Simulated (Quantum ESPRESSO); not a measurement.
# Electronic-structure run of GaN (part 2 of 2)

The same run, continued: GaN (F-43m, 2 atoms in the cell); Kohn-Sham DFT of a periodic cell, LDA, GBRV 1.5 LDA, no spin polarisation (Quantum ESPRESSO 7.5); cutoff 612.26 eV, 10×10×10 k-mesh, fermi-dirac of 0.05 eV. The structure derives from a Materials Project entry.

### The program's output, continued
```
          k =-0.2121-0.4950 0.4950 (   792 PWs)   bands (ev):

   -81.8556 -81.8554 -81.8551  -4.3883  -2.9320  -2.8700  -2.7561  -2.6617
    -1.2361   4.1439   7.7928   8.8107  16.0911  17.8952  20.5454  21.9386
    25.3627  30.4951  30.8364

          k =-0.1414-0.4243 0.4243 (   785 PWs)   bands (ev):

   -81.8555 -81.8551 -81.8550  -4.3823  -2.9373  -2.8761  -2.7253  -2.6862
    -1.1006   3.9587   7.4498   9.0458  16.5457  17.6977  20.5205  21.7326
    26.4395  28.8871  30.5319

          k =-0.0707-0.3536 0.3536 (   787 PWs)   bands (ev):

   -81.8555 -81.8550 -81.8550  -4.4373  -2.9391  -2.8943  -2.7201  -2.7169
    -1.6044   4.8361   7.4721   9.4316  16.6242  17.9319  19.9602  21.6317
    26.8923  27.5405  30.8695

          k = 0.0000-0.2828 0.2828 (   789 PWs)   bands (ev):

   -81.8554 -81.8549 -81.8548  -4.5758  -2.9467  -2.9313  -2.7357  -2.7249
    -2.2125   5.9976   8.0719   9.8398  15.8784  18.6681  19.7799  21.4960
    25.7390  27.5993  30.8032

          k = 0.4243 0.0000-0.0000 (   801 PWs)   bands (ev):

   -81.8557 -81.8553 -81.8553  -4.4951  -2.8866  -2.8452  -2.8452  -2.6620
    -2.1871   6.2791   8.5607   8.5607  14.8630  17.3644  21.4859  22.8252
    22.8252  32.2817  32.7707

          k = 0.4950 0.0707-0.0707 (   785 PWs)   bands (ev):

   -81.8555 -81.8551 -81.8550  -4.3936  -2.9058  -2.8108  -2.8102  -2.6518
    -1.6932   5.4105   7.9620   8.2917  14.8362  17.4334  21.0975  23.1439
    23.6564  32.6204  32.6702

          k =-0.1414-0.5657 0.5657 (   781 PWs)   bands (ev):

   -81.8554 -81.8552 -81.8550  -4.3405  -2.9145  -2.8002  -2.7922  -2.6549
    -1.1006   4.6409   7.0620   8.2766  15.2334  17.8998  20.9704  23.0303
    24.1097  32.1238  32.7833

          k =-0.0707-0.4950 0.4950 (   787 PWs)   bands (ev):

   -81.8555 -81.8552 -81.8552  -4.3295  -2.9225  -2.8093  -2.7685  -2.6804
    -0.8052   4.3810   6.3640   8.5185  15.8517  18.1636  20.9153  22.6698
    24.5792  29.9967  32.9330

          k =-0.0000-0.4243 0.4243 (   788 PWs)   bands (ev):

   -81.8555 -81.8552 -81.8552  -4.3590  -2.9310  -2.8408  -2.7416  -2.7103
    -1.0647   4.6223   6.4050   8.9497  16.6902  17.8402  20.3042  22.1969
    26.1046  28.0215  32.7167

          k = 0.5657-0.0000 0.0000 (   789 PWs)   bands (ev):

   -81.8555 -81.8553 -81.8553  -4.3426  -2.9326  -2.7633  -2.7633  -2.6425
    -1.3530   4.8990   7.9545   7.9545  14.0911  17.0670  21.6610  23.8055
    23.8055  32.4642  33.8781

          k =-0.0707-0.6364 0.6364 (   777 PWs)   bands (ev):

   -81.8554 -81.8552 -81.8549  -4.3145  -2.9372  -2.7562  -2.7477  -2.6431
    -0.9461   4.4610   7.3653   7.8793  14.2196  17.2626  21.7467  23.8989
    23.9611  32.5025  33.9694

          k = 0.0000-0.5657 0.5657 (   782 PWs)   bands (ev):

   -81.8555 -81.8553 -81.8550  -4.3084  -2.9232  -2.7753  -2.7616  -2.6619
    -0.7199   4.4513   6.4544   8.0858  14.9295  17.9153  21.6035  23.4638
    23.7158  31.8816  33.0466

          k =-0.7071 0.0000 0.0000 (   790 PWs)   bands (ev):

   -81.8556 -81.8554 -81.8554  -4.3075  -2.9524  -2.7306  -2.7306  -2.6351
    -0.8705   4.2477   7.7342   7.7342  13.7281  16.9314  21.9639  24.2293
    24.2293  32.1364  35.1053

          k = 0.2828 0.1414 0.0000 (   792 PWs)   bands (ev):

   -81.8553 -81.8548 -81.8547  -4.7507  -2.9599  -2.9435  -2.8020  -2.6978
    -2.5855   7.1035   8.9718   9.7799  15.0180  18.5417  20.6745  21.6239
    24.2252  28.6371  30.6341

          k = 0.3536 0.2121-0.0707 (   792 PWs)   bands (ev):

   -81.8556 -81.8551 -81.8548  -4.5406  -2.9395  -2.9140  -2.7716  -2.6851
    -2.1328   5.7275   8.3312   9.4615  15.8096  18.3029  20.0401  21.7875
    24.9601  28.8429  30.6180

          k =-0.2828-0.4243 0.5657 (   789 PWs)   bands (ev):

   -81.8556 -81.8552 -81.8550  -4.4259  -2.9374  -2.8961  -2.7392  -2.6752
    -1.4858   4.3731   8.0364   9.1190  16.2878  17.9522  20.2055  21.6842
    26.0208  29.0104  30.4760

          k =-0.2121-0.3536 0.4950 (   790 PWs)   bands (ev):

   -81.8557 -81.8552 -81.8551  -4.3940  -2.9392  -2.8915  -2.7187  -2.6750
    -1.1247   3.7558   7.9615   8.9705  16.4554  17.7225  20.4837  21.6157
    26.5391  29.0400  30.3206

          k = 0.4243 0.1414-0.0000 (   790 PWs)   bands (ev):

   -81.8555 -81.8551 -81.8549  -4.4719  -2.8937  -2.8820  -2.8140  -2.6661
    -2.0124   5.8708   8.1142   8.7693  15.4940  17.7169  20.4876  22.6213
    23.7802  31.0065  32.5295

          k =-0.2121-0.4950 0.6364 (   789 PWs)   bands (ev):

   -81.8556 -81.8551 -81.8551  -4.3789  -2.9053  -2.8613  -2.7788  -2.6654
    -1.4026   4.9173   7.4344   8.4181  15.9587  17.9405  20.1614  22.6109
    24.6156  30.7964  32.4117

          k =-0.1414-0.4243 0.5657 (   791 PWs)   bands (ev):

   -81.8556 -81.8554 -81.8552  -4.3438  -2.9202  -2.8460  -2.7523  -2.6775
    -0.9257   4.2659   6.9462   8.3432  16.4587  17.8986  20.4070  22.3588
    25.2296  29.6845  32.4937

          k =-0.0707-0.3536 0.4950 (   784 PWs)   bands (ev):

   -81.8555 -81.8552 -81.8549  -4.3548  -2.9248  -2.8528  -2.7416  -2.6954
    -1.0260   4.4334   6.7697   8.6114  17.0661  17.5459  20.1313  22.2616
    25.8355  28.6336  32.4165

          k = 0.0000-0.2828 0.4243 (   783 PWs)   bands (ev):

   -81.8555 -81.8550 -81.8548  -4.4173  -2.9252  -2.8800  -2.7604  -2.6930
    -1.5772   5.1240   7.2017   9.0646  16.8150  17.8080  19.6511  22.1544
    25.5165  28.9164  32.3059

          k =-0.1414-0.5657 0.7071 (   786 PWs)   bands (ev):

   -81.8556 -81.8552 -81.8551  -4.3384  -2.9145  -2.8134  -2.7577  -2.6518
    -1.2057   4.8438   7.5190   7.8322  14.8821  17.5658  21.1289  23.2046
    24.1945  32.5070  32.8974

          k =-0.0707-0.4950 0.6364 (   775 PWs)   bands (ev):

   -81.8553 -81.8551 -81.8549  -4.3128  -2.9107  -2.8219  -2.7408  -2.6672
    -0.7777   4.5435   6.6860   7.7400  15.4658  18.0713  21.1329  22.5640
    24.6308  31.1560  33.2274

          k =-0.0000-0.4243 0.5657 (   777 PWs)   bands (ev):

   -81.8553 -81.8551 -81.8550  -4.3169  -2.9136  -2.8275  -2.7401  -2.6921
    -0.7098   4.5690   6.1556   8.0711  16.2103  18.2742  20.7161  22.3437
    24.9733  29.5024  33.4940

          k =-0.7071 0.1414 0.0000 (   782 PWs)   bands (ev):

   -81.8554 -81.8553 -81.8552  -4.3053  -2.9319  -2.7794  -2.7283  -2.6500
    -0.7678   4.3680   7.3654   7.3988  14.5576  17.4933  21.8054  23.0975
    24.5267  32.6937  33.0178

          k =-0.1414-0.4243 0.7071 (   776 PWs)   bands (ev):

   -81.8553 -81.8549 -81.8549  -4.3282  -2.8963  -2.8623  -2.7380  -2.6850
    -0.9055   4.6861   6.6916   7.8162  16.4804  18.2301  20.0060  22.4429
    25.1850  29.6992  33.3983

          k =-0.0707-0.3536 0.6364 (   778 PWs)   bands (ev):

   -81.8553 -81.8551 -81.8551  -4.3117  -2.9003  -2.8525  -2.7213  -2.6974
    -0.6734   4.5796   6.4441   7.5145  16.6837  18.3710  20.2978  21.9954
    25.4177  29.3221  33.7055

          k =-0.7071 0.2828 0.0000 (   772 PWs)   bands (ev):

   -81.8552 -81.8550 -81.8549  -4.3016  -2.8942  -2.8510  -2.7172  -2.6862
    -0.6044   4.6183   6.8343   6.8566  16.1975  18.4908  21.0728  21.4546
    25.3076  30.0864  33.6410

     the Fermi energy is    11.3853 ev

!    total energy              =    -435.21437884 Ry
     estimated scf accuracy    <          4.1E-11 Ry
     smearing contrib. (-TS)   =      -0.00000000 Ry
     internal energy E=F+TS    =    -435.21437884 Ry

     The total energy is F=E-TS. E is the sum of the following terms:
     one-electron contribution =    -337.29129809 Ry
     hartree contribution      =     180.95875338 Ry
     xc contribution           =     -53.20083614 Ry
     ewald contribution        =    -225.68099799 Ry

     convergence has been achieved in  10 iterations

     Forces acting on atoms (cartesian axes, Ry/au):

     atom    1 type  1   force =     0.00000000   -0.00000000    0.00000000
     atom    2 type  2   force =     0.00000000    0.00000000   -0.00000000

     Total force =     0.000000     Total SCF correction =     0.000000

     Computing stress (Cartesian axis) and pressure

          total   stress  (Ry/bohr**3)                   (kbar)     P=      -64.11
  -0.00043583  -0.00000000  -0.00000000          -64.11       -0.00       -0.00
  -0.00000000  -0.00043583   0.00000000           -0.00      -64.11        0.00
  -0.00000000   0.00000000  -0.00043583           -0.00        0.00      -64.11

=------------------------------------------------------------------------------=
   JOB DONE.
=------------------------------------------------------------------------------=
```

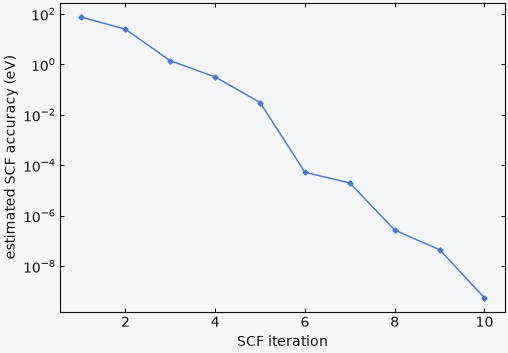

Convergence of the self-consistent field: estimated SCF accuracy against the iteration. The field takes 10 iterations in all.

This output came from the following input.

### Input file
```
&CONTROL
  calculation = 'scf'
  prefix = 'pwscf'
  outdir = './tmp'
  pseudo_dir = './pseudo'
  tprnfor = .true.
  tstress = .true.
  disk_io = 'low'
/
&SYSTEM
  ibrav = 0
  nat = 2
  ntyp = 2
  ecutwfc = 45
  ecutrho = 360
  nbnd = 19
  occupations = 'smearing'
  smearing = 'fd'
  degauss = 0.00367493
/
&ELECTRONS
  conv_thr = 4d-10
  electron_maxstep = 120
  mixing_beta = 0.5
/
ATOMIC_SPECIES
Ga    69.7230 ga_lda_v1.4.uspp.F.UPF
N     14.0070 n_lda_v1.2.uspp.F.UPF
CELL_PARAMETERS angstrom
   0.0000000000    2.2535006075    2.2535006075
   2.2535006075    0.0000000000    2.2535006075
   2.2535006075    2.2535006075    0.0000000000
ATOMIC_POSITIONS crystal
Ga     0.0000000000    0.0000000000    0.0000000000
N      0.2500000000    0.2500000000    0.2500000000
K_POINTS automatic
10 10 10 0 0 0
```

### File bands.in
```
&CONTROL
  calculation = 'bands'
  prefix = 'pwscf'
  outdir = './tmp'
  pseudo_dir = './pseudo'
  disk_io = 'low'
  verbosity = 'high'
/
&SYSTEM
  ibrav = 0
  nat = 2
  ntyp = 2
  ecutwfc = 45
  ecutrho = 360
  nbnd = 19
  occupations = 'smearing'
  smearing = 'fd'
  degauss = 0.00367493
/
&ELECTRONS
  conv_thr = 1d-08
  electron_maxstep = 120
  mixing_beta = 0.5
  diago_full_acc = .true.
/
ATOMIC_SPECIES
Ga    69.7230 ga_lda_v1.4.uspp.F.UPF
N     14.0070 n_lda_v1.2.uspp.F.UPF
CELL_PARAMETERS angstrom
   0.0000000000    2.2535006075    2.2535006075
   2.2535006075    0.0000000000    2.2535006075
   2.2535006075    2.2535006075    0.0000000000
ATOMIC_POSITIONS crystal
Ga     0.0000000000    0.0000000000    0.0000000000
N      0.2500000000    0.2500000000    0.2500000000
K_POINTS crystal
60
 0.0000000000  0.0000000000  0.0000000000 1
 0.0625000000  0.0000000000  0.0625000000 1
 0.1250000000  0.0000000000  0.1250000000 1
 0.1875000000  0.0000000000  0.1875000000 1
 0.2500000000  0.0000000000  0.2500000000 1
 0.3125000000  0.0000000000  0.3125000000 1
 0.3750000000  0.0000000000  0.3750000000 1
 0.4375000000  0.0000000000  0.4375000000 1
 0.5000000000  0.0000000000  0.5000000000 1
 0.5000000000  0.0625000000  0.5625000000 1
 0.5000000000  0.1250000000  0.6250000000 1
 0.5000000000  0.1875000000  0.6875000000 1
 0.5000000000  0.2500000000  0.7500000000 1
 0.4375000000  0.3125000000  0.7500000000 1
 0.3750000000  0.3750000000  0.7500000000 1
 0.3375000000  0.3375000000  0.6750000000 1
 0.3000000000  0.3000000000  0.6000000000 1
 0.2625000000  0.2625000000  0.5250000000 1
 0.2250000000  0.2250000000  0.4500000000 1
 0.1875000000  0.1875000000  0.3750000000 1
 0.1500000000  0.1500000000  0.3000000000 1
 0.1125000000  0.1125000000  0.2250000000 1
 0.0750000000  0.0750000000  0.1500000000 1
 0.0375000000  0.0375000000  0.0750000000 1
 0.0000000000  0.0000000000  0.0000000000 1
 0.0625000000  0.0625000000  0.0625000000 1
 0.1250000000  0.1250000000  0.1250000000 1
 0.1875000000  0.1875000000  0.1875000000 1
 0.2500000000  0.2500000000  0.2500000000 1
 0.3125000000  0.3125000000  0.3125000000 1
 0.3750000000  0.3750000000  0.3750000000 1
 0.4375000000  0.4375000000  0.4375000000 1
 0.5000000000  0.5000000000  0.5000000000 1
 0.5250000000  0.4500000000  0.5250000000 1
 0.5500000000  0.4000000000  0.5500000000 1
 0.5750000000  0.3500000000  0.5750000000 1
 0.6000000000  0.3000000000  0.6000000000 1
 0.6250000000  0.2500000000  0.6250000000 1
 0.5833333333  0.2500000000  0.6666666667 1
 0.5416666667  0.2500000000  0.7083333333 1
 0.5000000000  0.2500000000  0.7500000000 1
 0.5000000000  0.2857142857  0.7142857143 1
 0.5000000000  0.3214285714  0.6785714286 1
 0.5000000000  0.3571428571  0.6428571429 1
 0.5000000000  0.3928571429  0.6071428571 1
 0.5000000000  0.4285714286  0.5714285714 1
 0.5000000000  0.4642857143  0.5357142857 1
 0.5000000000  0.5000000000  0.5000000000 1
 0.4821428571  0.4821428571  0.5357142857 1
 0.4642857143  0.4642857143  0.5714285714 1
 0.4464285714  0.4464285714  0.6071428571 1
 0.4285714286  0.4285714286  0.6428571429 1
 0.4107142857  0.4107142857  0.6785714286 1
 0.3928571429  0.3928571429  0.7142857143 1
 0.3750000000  0.3750000000  0.7500000000 1
 0.6250000000  0.2500000000  0.6250000000 1
 0.5937500000  0.1875000000  0.5937500000 1
 0.5625000000  0.1250000000  0.5625000000 1
 0.5312500000  0.0625000000  0.5312500000 1
 0.5000000000  0.0000000000  0.5000000000 1
```

Launch command:
```bash
OMP_NUM_THREADS=1 pw.x -in pw.in > pw.out
OMP_NUM_THREADS=1 pw.x -in bands.in > bands.out
```

### Results in brief

- outcome: converged
- space group (tolerance 0.01 Å): F-43m (216)
- electrons treated: 24
- free energy: −5921.3933 eV
- Fermi energy of the self-consistent step: 11.385 eV
- gap on the k-point mesh: 1.74 eV
- gap on the band path: 1.74 eV
- pressure: −6.41 GPa
- largest force (length of the vector): under 0.001 eV/Å
- hardware: 1 thread of AMD EPYC (Zen 3), 24 GiB of memory available, shared host
- wall time: 18 s
- peak memory: 0.11 GiB

### Remarks

The cell is under a tension of 6.4 GPa at this level, so it is not at its volume of zero pressure.
